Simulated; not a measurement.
# WO$_{3}$: 6 runs along one coordinate

System: WO$_{3}$ (P4/nmm, 8 atoms in the cell).
Method: DFT PBEsol, scalar-relativistic, plane waves, PAW, PAW set soft_1, no spin polarisation.

The 6 runs differ only in the geometry, by a strain of the cell at fixed fractional positions. Against run 4, the strain is εxx = η and εyy = η. The structure derives from an entry of the Crystallography Open Database.

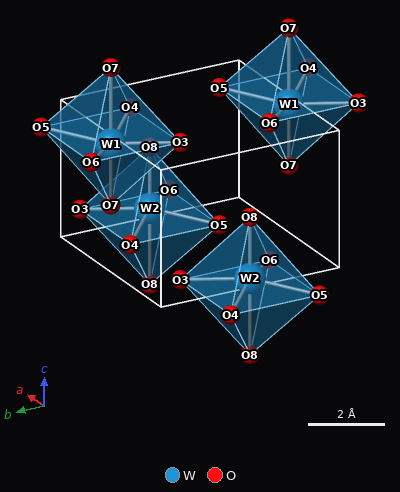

Figure 1. The structure of run 4 (polyhedral view of the cell of the calculation, seen at an oblique angle; polyhedra are completed across the faces of the cell; atoms are numbered from 1 in the order of the input).

**Input of run 4**
```yaml
crystal:
  lattice:
    - [5.3854074391, 0.0, 0.0]
    - [0.0, 5.3854074391, 0.0]
    - [0.0, 0.0, 3.9342988615]
  atoms:
    - { symbol: W, position: [0.5, 0.0, 0.935262868] }
    - { symbol: W, position: [0.0, 0.5, 0.064737132] }
    - { symbol: O, position: [0.25, 0.75, 0.0] }
    - { symbol: O, position: [0.75, 0.75, 0.0] }
    - { symbol: O, position: [0.75, 0.25, 0.0] }
    - { symbol: O, position: [0.25, 0.25, 0.0] }
    - { symbol: O, position: [0.5, 0.0, 0.4895444443] }
    - { symbol: O, position: [0.0, 0.5, 0.5104555557] }
basis:
  ecutwfc: 520.0
kpoints:
  mp_grid: { grid: [6, 6, 8] }
hamiltonian:
  xc: pbesol
  pseudopotentials: { kind: paw, paw: { folder: soft_1 } }
scf:
  occupations: { method: gaussian, width: 0.05 }
output:
  forces: true
  stress: true
  eigenvalues: true
```

Command:
```bash
dft run input.yaml --threads 2 --pin off --max-ram 4096MiB --backend cpu --events-out ev --progress --plain --runs-dir out
```

Run 2 differs from it as follows:
```diff
-    - [5.3854074391, 0.0, 0.0]
-    - [0.0, 5.3854074391, 0.0]
+    - [5.1728185735, 0.0, 0.0]
+    - [0.0, 5.1728185735, 0.0]
```

**Results, with one run withheld**

```tsv
run	strain parameter η (%)	free energy per atom, from the lowest run given (meV)	pressure (GPa)	gap on the mesh (eV)
1	−5.2600	95.48	24.33	0.73
2	−3.9475	?	?	?
3	−2.6251	0.84	6.89	0.63
4	0.0000	0.00	−5.91	0.52
5	1.3224	27.86	−10.96	0.47
6	2.6350	71.07	−15.20	0.42
```

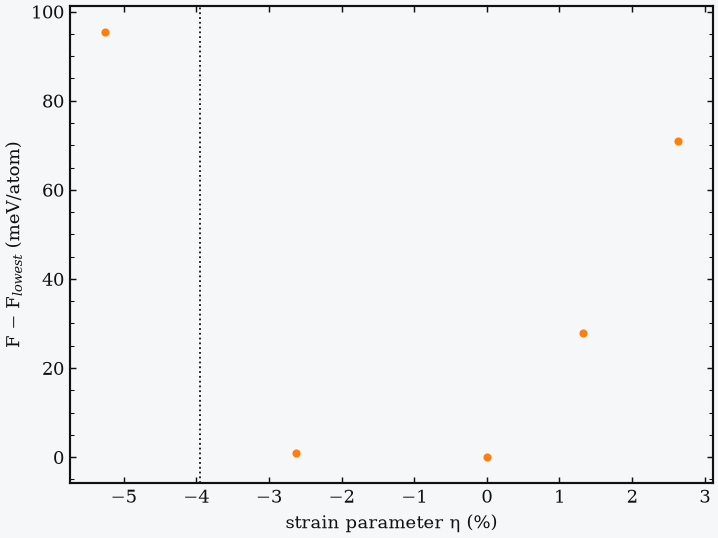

Figure 2. Free energy per atom of the runs given; the dotted line marks run 2.

Estimate the energy of run 2 from the others.

A cubic polynomial in the coordinate, fitted to the 5 runs given, misses them by at most 0.08 meV per atom. With x = η + 0.7855, it reads F = −8.2842 + 6.1184 x + 5.6667 x² − 0.19738 x³ (meV per atom). At run 2 it gives 35.27 meV per atom, and the run itself gives 35.03. The fit has its minimum at η = −1.3109 %. The gap on the mesh goes, without turning, from 0.73 eV in run 1 to 0.42 eV in run 6; run 2 has 0.68 eV. These are gaps of this functional on this mesh, which can miss the band edges; they aren't the measured gap.

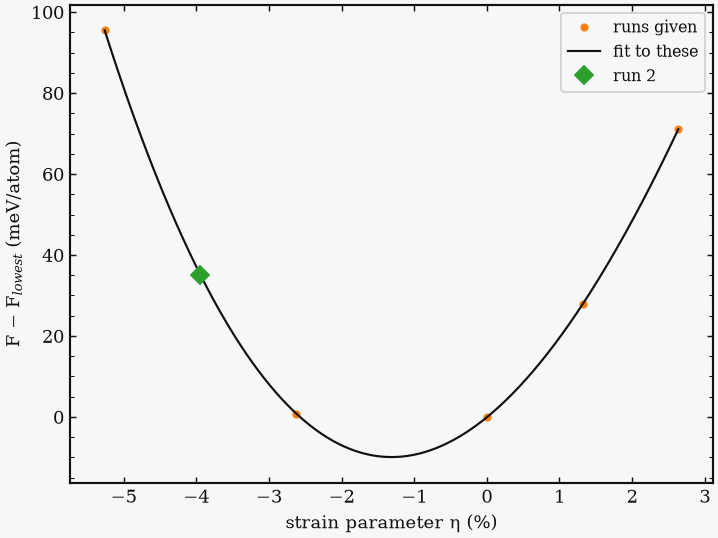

Figure 3. The fit and the withheld run.

**Output, shortened to warnings, some set-up lines, iterations and results (run 2)**
```
Warning: [file] the record states the generating functional pbe (its physics header spells it `PBE`), which answers neither for hamiltonian.xc's functional nor for the pbesol family's — results may be inconsistent (PPs are generated against a specific XC)
Warning: [file] the record states the generating functional pbe (its physics header spells it `PBE`), which answers neither for hamiltonian.xc's functional nor for the pbesol family's — results may be inconsistent (PPs are generated against a specific XC)
Basis set: ecut = 520 eV, 2843 PW (Γ), exchange–correlation on 80×80×60 points (8 copies of the dense FFT grid, shifted against one another)
Symmetry: 16 space group operations
k-points: 50 of 288
Initial density: superposition of atomic densities (chi_scale 0.1, normalization cell, long waves kept (reshape's long-wave potential 0.00 eV rms))
[...]
SCF iter   1: F=—  HF=-23885.552501 eV  |F-HF|=—  |Δ(HF+E_count)|=         —  Δρ=1.23e-1  dr2=1.48e1  ethr=3.10e-3  ⟨swp⟩=5.8  Hψ=7379  notcnv=0
SCF iter   2: F=—  HF=-23882.428461 eV  |F-HF|=—  |Δ(HF+E_count)|=    3.12e0  Δρ=4.90e-2  dr2=1.39e0  ethr=3.10e-3  ⟨swp⟩=3.0  Hψ=4198  notcnv=0  defer=96
SCF iter   3: F=—  HF=-23882.192960 eV  |F-HF|=—  |Δ(HF+E_count)|=   2.36e-1  Δρ=2.27e-2  dr2=3.47e-1  ethr=2.17e-3  ⟨swp⟩=2.2  Hψ=3021  notcnv=0  defer=64
SCF iter   4: F=—  HF=-23882.179686 eV  |F-HF|=—  |Δ(HF+E_count)|=   1.33e-2  Δρ=1.31e-2  dr2=1.66e-1  ethr=5.43e-4  ⟨swp⟩=2.0  Hψ=3252  notcnv=0  defer=66
SCF iter   5: F=—  HF=-23882.155935 eV  |F-HF|=—  |Δ(HF+E_count)|=   2.38e-2  Δρ=2.42e-3  dr2=1.02e-2  ethr=2.59e-4  ⟨swp⟩=2.3  Hψ=3031  notcnv=0  defer=52
SCF iter   6: F=—  HF=-23882.165337 eV  |F-HF|=—  |Δ(HF+E_count)|=   9.40e-3  Δρ=9.80e-4  dr2=1.51e-3  ethr=1.60e-5  ⟨swp⟩=2.0  Hψ=2618  notcnv=0  defer=52
SCF iter   7: F=—  HF=-23882.168281 eV  |F-HF|=—  |Δ(HF+E_count)|=   2.94e-3  Δρ=3.26e-4  dr2=1.33e-4  ethr=2.35e-6  ⟨swp⟩=2.1  Hψ=2747  notcnv=0  defer=52
SCF iter   8: F=—  HF=-23882.168720 eV  |F-HF|=—  |Δ(HF+E_count)|=   4.40e-4  Δρ=5.89e-5  dr2=3.62e-6  ethr=2.09e-7  ⟨swp⟩=2.1  Hψ=3111  notcnv=0  defer=52
SCF iter   9: F=—  HF=-23882.168877 eV  |F-HF|=—  |Δ(HF+E_count)|=   1.57e-4  Δρ=1.29e-5  dr2=1.63e-7  ethr=5.65e-9  ⟨swp⟩=2.5  Hψ=3254  notcnv=0  defer=52
SCF iter  10: F=-23882.168878 eV  HF=-23882.168878 eV  |F-HF|=9.77e-9  |Δ(HF+E_count)|=   8.68e-7  Δρ=2.78e-6  dr2=6.42e-9  ethr=1.56e-10  ⟨swp⟩=8.9  Hψ=8178  notcnv=0
SCF 1 converged in 10 iterations: F = -23882.168878 eV  dr2 = 6.42e-9
SCF converged after 10 iterations
Free energy (F): -23882.168878 eV
Harris-Foulkes:  -23882.168878 eV  (|F-HF|=9.77e-9)
Internal energy: -23882.168878 eV  (E = F + TS)
E sigma→0 (E₀):  -23882.168878 eV
Fermi energy:    6.919176 eV
--- Per-component energies (eV) ---
  E_band       = -673.448832
  E_kinetic    = 1847.767690
  E_local      = -5253.457140  (includes V_loc(G=0)·N_el)
  E_nonlocal   = 274.363633
  E_hartree    = 2024.030220
  E_xc         = -950.546492
  E_vxc        = -998.855380  (∫ρ·V_xc dr)
  E_paw        = -17846.467395  (= ΣΔE_a)
  E_vpaw       = -591.330182  (= ΣTr[D̂ρ^β])
  E_aug_tail   = 0.001357  (compensation charges beyond the density's cutoff)
  E_ewald      = -3978.516195
  E_core_change = 0.655443  (= ΣΔE_core)
  E_smearing   = -0.000000  (= −TS)
  E_closure    = 0.000000  (closes the sum)
  Σ components = -23882.168878   (vs F -23882.168878, Δ=0.00e0)
--- Forces (eV/Å), atoms counted from 1 ---
  atom   1  W      0.00000000     0.00000000    -0.91886422
  atom   2  W      0.00000000     0.00000000     0.91886422
  atom   3  O      0.00000000    -0.00000000     0.00000000
  atom   4  O      0.00000000     0.00000000     0.00000000
  atom   5  O      0.00000000    -0.00000000     0.00000000
  atom   6  O      0.00000000     0.00000000    -0.00000000
  atom   7  O      0.00000000     0.00000000    -0.18811134
  atom   8  O      0.00000000     0.00000000     0.18811134
  max |Σ_I F_I| component: 4.61e-29 eV/Å
--- Stress (GPa, compression-positive) ---
       20.795451       0.000000       0.000000
        0.000000      20.795451       0.000000
        0.000000       0.000000       3.396021
  P = ⅓ Tr σ = 14.9956 GPa (149.956 kbar)
```

The program warns: the PAW datasets were made with another functional. Spin–orbit coupling is left out, which matters for W.

Timing: 6 timed runs behind this (PBEsol single point; inputs of 8 atoms) needed 18 to 24 s of wall time each (median 21 s), on 2 threads of Arm Neoverse N1. The hosts were shared with other jobs. The program was a development build.
